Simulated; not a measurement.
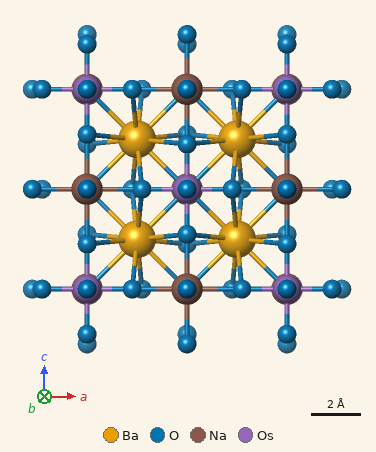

Solid Ba₂NaOsO₆ (set up in Fm-3m), before the relaxation. Style: ball-and-stick. Shown: the conventional cell (4 times the calculation's cell), along the b axis. Lengths and directions refer to the drawn axes.

The start goes back to a measured structure.

Theory: DFT, PAW plane waves, PBE.

Input
```yaml
crystal:
  lattice:
    - [0.0, 4.140559, 4.140559]
    - [4.140559, 0.0, 4.140559]
    - [4.140559, 4.140559, 0.0]
  atoms:
    - { symbol: Ba, position: [0.25, 0.25, 0.25] }
    - { symbol: Ba, position: [0.75, 0.75, 0.75] }
    - { symbol: O, position: [0.7744, 0.2256, 0.2256] }
    - { symbol: O, position: [0.2256, 0.7744, 0.2256] }
    - { symbol: O, position: [0.2256, 0.7744, 0.7744] }
    - { symbol: O, position: [0.7744, 0.2256, 0.7744] }
    - { symbol: O, position: [0.2256, 0.2256, 0.7744] }
    - { symbol: O, position: [0.7744, 0.7744, 0.2256] }
    - { symbol: Na, position: [0.5, 0.5, 0.5] }
    - { symbol: Os, position: [0.0, 0.0, 0.0] }
  symmetry: { tolerance: 0.0003 }
kpoints:
  mp_grid: { grid: [7, 7, 7], shift: [0, 0, 0] }
magnetization:
  spin_polarized: false
scf:
  occupations: { method: fermi_dirac }
  lower_state_search: "off"
hamiltonian:
  pseudopotentials: { kind: paw }
  xc: pbe
basis:
  ecutwfc: 420
  fft_grid_basis: typed
relax:
  max_steps: 40
  cell: { p_target: 0.0 }
  f_tol: 0.03
output:
  forces: true
  stress: true
  eigenvalues: true
  bader: true
  populations: true
  elf: true
  write_potential: true
  volumetric_format: npy
  dos:
    e_range: [-12, 8]
    de: 0.05
    projected: { site_lists: { Ba: [Ba], Na: [Na], O: [O], Os: [Os] } }
checkpoint:
  read: saved_state
```

Run as
```bash
dft run input.yaml --threads 2 --pin off --max-ram 3584MiB --backend cpu --events-out ev --progress --plain --runs-dir out
```

Question: Where does the relaxation end?

Answer: Over 3 accepted moves (5 points after the start) the energy falls by 8.3 meV per atom. Largest force component: 0.82 eV/Å at the start, 0.0017 eV/Å at the end. Pressure: 4.98 GPa at the start and 0.01 GPa at the end. The SCF was repeated twice at an unchanged geometry on a basis and grid sized afresh for the cell, which shifted the energy by 1.4 meV per atom at most. The largest moves relative to the cell, 0.009 Å, are those of O3, O4, O5, O6, O7 and O8. O8 goes along −c. Ba and Os and Na stay in place. The drawn cell changes as follows: a = b = c 8.281 → 8.359 Å (+0.9 %); the volume changes by +2.8 %. Among the contacts that change: Ba1–Na9 3.586 → 3.619 Å, Ba1–Os10 3.586 → 3.619 Å, Ba1–O3 2.935 → 2.962 Å, O3–Os10 1.868 → 1.895 Å. The space group stays Fm-3m (No. 225).

The end point in the same view:

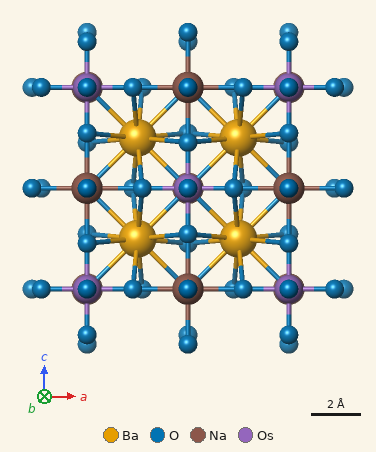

Limits of the set-up: an odd number of electrons was run without spin polarisation, which fails if the electron would localise.

Time and hardware: the run behind this (10 atoms in its input) took 56 s on 2 threads of Intel Xeon Platinum 8375C (Ice Lake). The host was shared, so the time is rough. The program was a development build.
